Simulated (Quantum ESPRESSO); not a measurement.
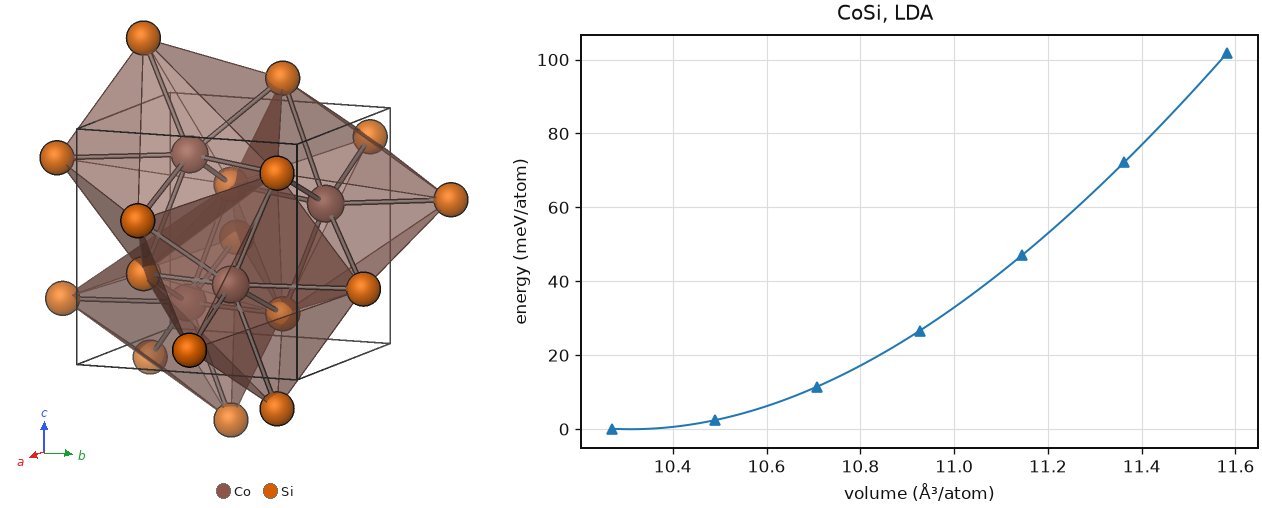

The plot gives the computed energy against volume for CoSi, space group P2_13 (No. 198). The conventional cell is drawn beside the plot.

Cell as given: a = 4.438 Å, b = 4.438 Å, c = 4.438 Å, α = 90.00°, β = 90.00°, γ = 90.00°; 8 atoms.

Calculation (Quantum ESPRESSO 7.5): plane-wave DFT, collinear spins; energies at scaled volumes of the given cell, shape and fractions fixed, counted from the fit's minimum, third-order Birch-Murnaghan fit. Level: LDA, collinear spin.

- k mesh: 3×3×3
- occupations: Fermi–Dirac
- smearing width: 0.05 eV
- potentials: PseudoDojo 0.4.1 SR LDA standard
- wave cutoff: 1306 eV
- density cutoff: 5225 eV

Tabulate the plotted points.

```csv
volume (Å³/atom),energy (meV/atom)
10.27,0
10.49,2
10.71,11
10.93,27
11.14,47
11.36,72
11.58,102
```

Caveats: coarse k mesh; the fit and the printed pressures may not fully agree, or the minimum may lie near the end of the range; the atomic fractions, and in a volume scan the shape, are frozen while scaling, which makes layered, chain and framework solids too stiff.

Timing: the LDA equation of state behind this (8 atoms in its input) took 15 min of wall time on one thread of Arm Neoverse V1. Launch command: `OMP_NUM_THREADS=1 pw.x -in pw.in > pw.out`. The host was shared, so the time is rough.
